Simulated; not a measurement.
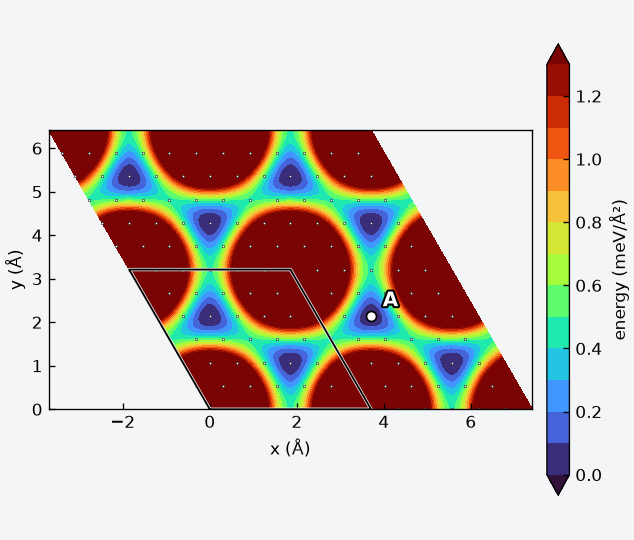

A bilayer of two PtSe₂ sheets (1T type), the upper one turned by 180 degrees about the normal (6 atoms in the cell). The upper layer of a bilayer is slid over the lower one; relaxed at each slide: nothing; the origin of the map has Se4 above Se3; the distance between the facing planes is held at 3.51 Å. Places are given modulo a cell vector. The map is drawn in real space over the plane of the slide. The scan uses a 6 × 6 grid; 7 points were computed and 29 follow by symmetry. Energies are in meV/Å², from the lowest grid point. At a held distance the lowest stacking need not be the one that binds best once the distance relaxes. Level of theory: DFT PBE+D3(BJ), scalar-relativistic, plane waves, PAW. Settings: cutoff 420 eV, k-mesh 9×9×1, gaussian smearing 0.05 eV, no spin polarisation.

The picture shows filled contours, dots at the grid points, the outline of one cell of the 2 × 2 shown, one colour for all values above the top of the scale, the point A. Between grid points the surface is interpolated.

Question: Find the lowest pass out of the well at A.

Answer: The easiest path leads from the well at (2/6, 4/6) of the cell vectors to a well of about the same depth at (4/6, 2/6) of the cell vectors. Its highest point lies about 0.48 meV/Å² above the bottom of the first well on the interpolated surface, at (0/6, 3/6) of the cell vectors. This is the barrier on the constrained surface; relaxing the other coordinates would change it.

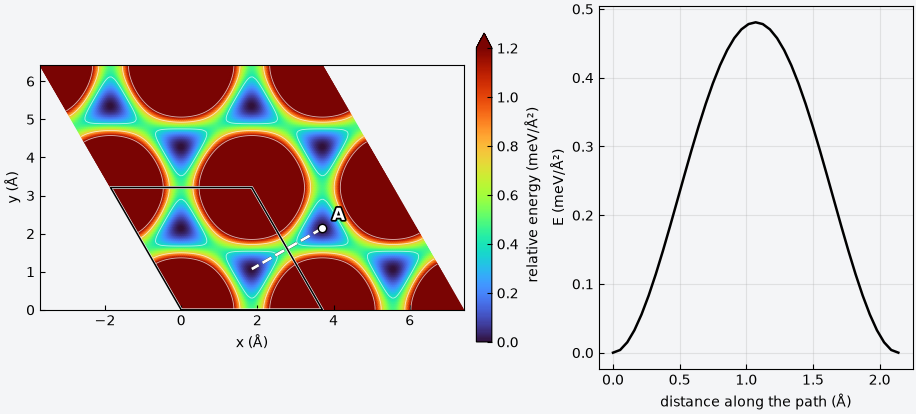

The picture shows a smooth colour map with a few white contour lines, a line along the lowest path, the outline of one cell of the 2 × 2 shown, one colour for all values above the top of the scale, the energy along the path at the right. Between grid points the surface is interpolated.

PAW datasets: the set soft_1.

Run time: a run of the calculation behind this (6 atoms in its input) took 2.5 min of wall time on 2 threads of Intel Xeon Platinum 8375C (Ice Lake). Launch command: `dft run input.yaml --threads 2 --pin off --max-ram 6144MiB --backend cpu --events-out ev --progress --plain --runs-dir out`. The host was shared, and the program was a development build.
